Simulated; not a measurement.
System: substitution (removed P, added Sb) in BP.

Starting cell:
```
CELL_PARAMETERS angstrom
3.19970 0.00000 0.00000
-1.59990 2.77110 0.00000
0.00000 0.00000 5.30560
ATOMIC_POSITIONS crystal
B 0.66667 0.33333 0.50040
B 0.33333 0.66667 0.00040
P 0.66667 0.33333 0.87460
P 0.33333 0.66667 0.37460
```

Method: charge states of a point defect in a periodic supercell, each relaxed, energies over the elements' standard states with the Fermi level at the host's valence band top, point-charge and potential alignment terms added, no band filling term, levels over that top; plane waves with PAW datasets; energies extrapolated to zero smearing. Level: PBE, allowed.

host atoms in supercell 36; wave cutoff 420 eV; k mesh 2×2×2; occupations Gaussian; smearing width 0.01 eV; k shift (0.5, 0.5, 0.5) (mesh steps); start displacement 0.05 Å; defect kind substitution; removed element P; added element Sb; defect place (0.6667, 0.3333, 0.8746) (fraction of the host cell vector); host gap 1.076 eV; static dielectric xx yy zz (9.03, 9.03, 9.56).

Predict the formation energy of each charge state against the Fermi level.

Of the charges run, 0 is the lowest at every Fermi level in the gap, so no transition level between them lies inside it. Of the charges run, the lowest is 0 at the valence band top, 0 at mid-gap and 0 at the conduction band bottom, 1.08 eV higher. With the Fermi level at mid-gap the formation energy is 2.7 eV against the elements' standard states.

| charge | formation energy with the Fermi level at the valence band top (eV) |
| --- | --- |
| +1 | 3.14 |
| 0 | 2.69 |
| −1 | 4.27 |

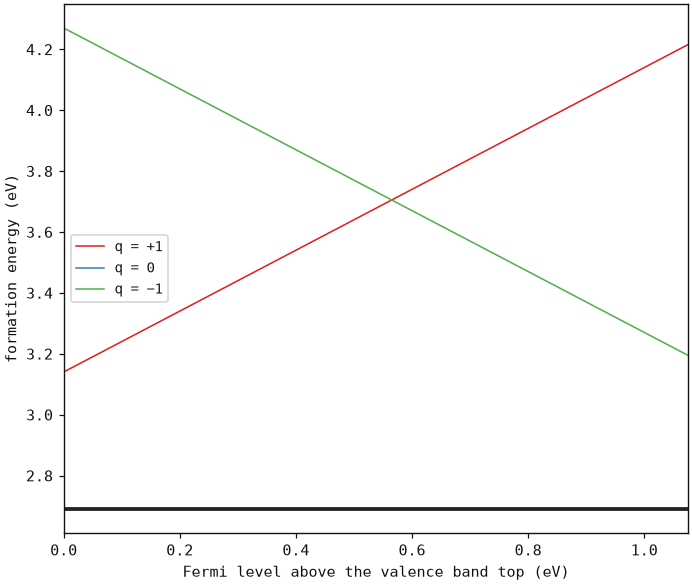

The thick line follows the lowest charge state; the axis spans the host's computed gap.

Note: a crossing between the sampled k points may be missed; bands overlap; charged cell in a neutralising background; coarse k mesh; fractional moment from partly filled bands; narrow smearing for a metal; random start near the defect, other minima possible; small supercell; starting moments lost.

Wall times with 36 atoms in the input: PBE single point, 3.5 s on 4 threads of Arm Neoverse V1; PBE relaxation (3 runs), 14 to 35 s each on 4 threads of Intel Xeon 6975P-C (Granite Rapids). Launch command: `dft run input.yaml --threads 4 --pin off --max-ram 10240MiB --backend cpu --events-out ev --progress --plain --runs-dir out`. This isn't a like-for-like benchmark. The machines were shared with other jobs. The program was a development build.
